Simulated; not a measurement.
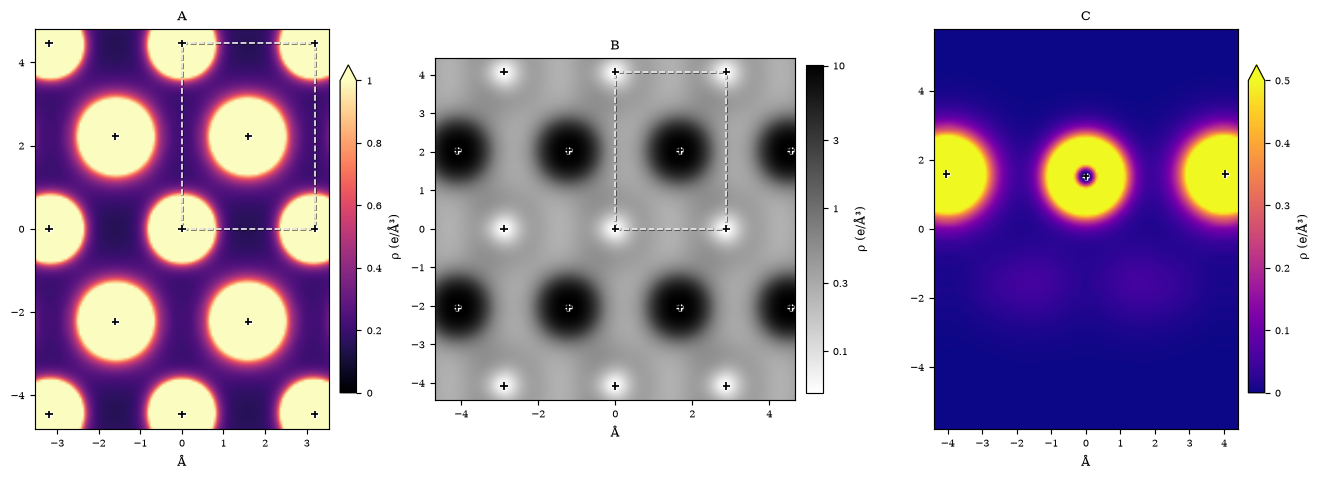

The valence electron density of 3 systems, each on a plane through atoms (crosses mark nuclei in the plane).

All numbers below come from DFT PBE, scalar-relativistic, plane waves, PAW.

System 1: CsI (slab), the (11̄0) plane of the calculation cell, a cut from vacuum to vacuum. 

System 2: TiRh, the (011̄) plane of the conventional cell. Space group P4/mmm; a structure from a database of computed crystals, not necessarily the ambient phase; changed on purpose from its base cell (mode 4 frozen in at +0.000 Å, equal normal strain along x and y +0.0267); computed pressure about −9 GPa in this cell; computed without spin polarisation.

System 3: SiRu, the (11̄0) plane of the conventional cell. Space group P4mm; a structure from a database of computed crystals, not necessarily the ambient phase; changed on purpose from its base cell (mode 4 frozen in at -0.183 Å, equal normal strain along x, y and z -0.0167); not relaxed (largest force 1.5 eV/Å); computed pressure about 20 GPa in this cell; computed without spin polarisation.

Question: Which map belongs to which system?

Answer: Panel A is system 2, TiRh: the plane holds Ti and Rh. Ti–Rh (2.74 Å): ρ is about 0.28 e/Å³ halfway. Panel B is system 3, SiRu: the plane holds Si and Ru. Si–Ru (2.37 Å): ρ is about 0.59 e/Å³ halfway. Panel C is system 1, CsI: the plane holds Cs and I. Cs–I (4.04 Å): ρ is about 0.05 e/Å³ halfway.

Timing: 3 timed runs behind this (PBE single point; inputs of 2 to 4 atoms) took 14 to 28 s of wall time each, on one thread of Arm Neoverse V1. Launch command of the longest: `dft run input.yaml --threads 1 --pin off --max-ram 3072MiB --backend cpu --events-out ev --progress --plain --runs-dir out`. The hosts were shared, and the program was a development build.
